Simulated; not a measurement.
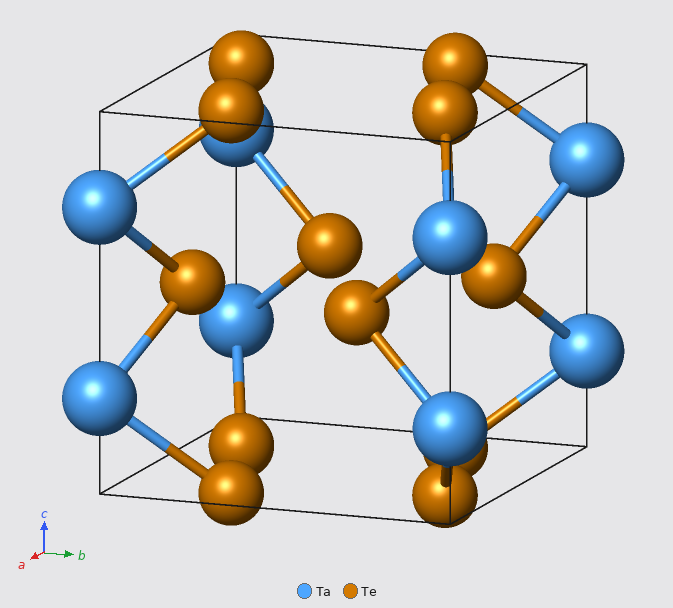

Shown here is a ball-and-stick view of the crystal, taken slightly off an axis. Atoms at the boundary of the conventional unit cell (the box) are drawn once for each face, edge or corner they touch. Cell: a = 6.64 Å, b = 6.64 Å, c = 6.92 Å, α = 90.00°, β = 90.00°, γ = 90.00°.

The structure comes from a structure as deposited in the Crystallography Open Database. Earlier steps of the study may have refined or changed the cell and positions. The program was used for an electronic-structure calculation on it.

Question: Describe the arrangement of the atoms.

Answer: Chemical formula TaTe4. Its lattice is primitive tetragonal, its space group P4/mcc (No. 124). Counting shared atoms by their share gives 2 Ta, 8 Te, or 10 atoms. Each Ta atom is coordinated by eight Te at about 2.9 Å. About every Te there are two Ta and one Te in a trigonal pyramidal arrangement (about 2.9 Å to Ta, 3.0 Å to Te). Some metal-metal contacts may not be counted. The bonds build a three-dimensional framework.

Setup: unnamed code, DFT LDA, scalar-relativistic, plane waves, PAW; cutoff 420 eV, the zone sampled with 6×6×6 points, Gaussian smearing of 0.1 eV, no spin polarisation.

Question: Does it come out as a metal, or with a gap?

Answer: No gap: in this calculation bands cross the Fermi level.

Question: State the Bader charges by element.

Answer: Ta +1.11 e; Te -0.28 e.

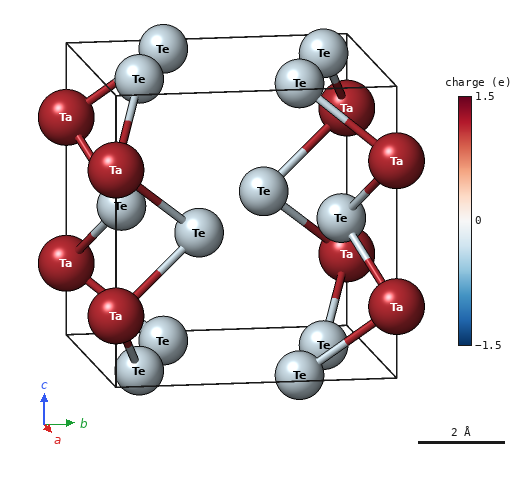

The atoms coloured by those charges. The run's cell of 10 atoms is drawn, so axes and origin can differ from the first picture.

Question: Has the structure come to rest?

Answer: No. The largest force is 0.36 eV/Å, on Te. The pressure is -4.4 GPa, so the cell would contract.

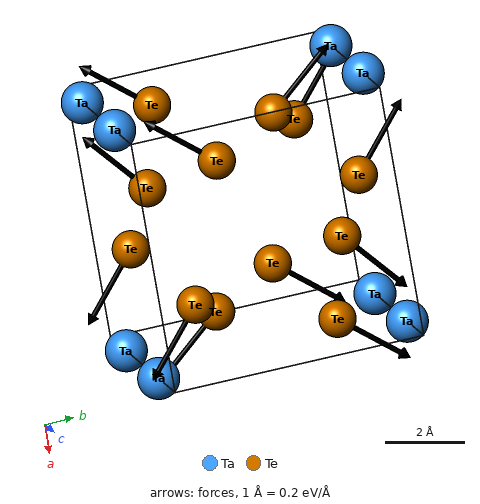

The forces as arrows. The run's cell of 10 atoms is drawn, so axes and origin can differ from the first picture.

Timing: the LDA single point behind this (10 atoms in its input) needed 2.8 min of wall time on 2 threads of Arm Neoverse V2, with a peak memory of 2.3 GiB. The command was `dft run input.yaml --threads 2 --pin off --max-ram 5120MiB --backend cpu --events-out ev --progress --plain --runs-dir out`. The host was shared, and the program was a development build.
